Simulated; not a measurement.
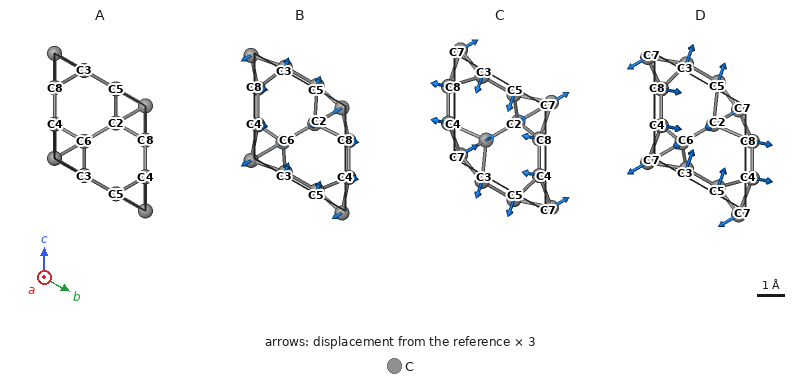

A scan of crystalline C (Im-3m): a normal mode at the zone centre (one arbitrary combination within a set of 2 degenerate modes) is frozen in with the cell fixed, the amplitude being the largest displacement of an atom. The picture is a ball-and-stick view of the cell of the calculation, seen along the a axis. Blue arrows: displacements from the reference.

Theory: DFT LDA, scalar-relativistic, plane waves, PAW. Set-up: plane-wave cutoff 420 eV; k-point mesh 8 × 8 × 8; occupations gaussian; smearing width 0.05 eV; no spin polarisation. Energies (free energies at the smearing named) are counted from the relaxed crystal.

Question: Order these geometries by energy, lowest first.

Answer: Lowest first: A (the amplitude 0.00 Å, 0.00 eV/cell), B (the amplitude −0.15 Å, 1.90 eV/cell), C (the amplitude 0.2625 Å, 5.50 eV/cell), D (the amplitude −0.30 Å, 6.98 eV/cell). Over the whole scan: the harmonic wavenumber of the mode is 697 cm⁻¹, a stable vibration. Of the computed points the lowest is at the amplitude 0.00 Å, 0.00 eV/cell. The well is symmetric.

Wall times, where recorded: LDA single point (9 runs, 8 atoms), 1.2 to 3.5 s each; LDA phonon run, 38 s. They ran on 2 threads of AMD EPYC 9R45 (Zen 5) or Intel Xeon at 2.5 GHz (Skylake/Cascade Lake). The times give a sense of scale, and aren't a controlled comparison. The hosts were shared with other jobs. The program was a development build.
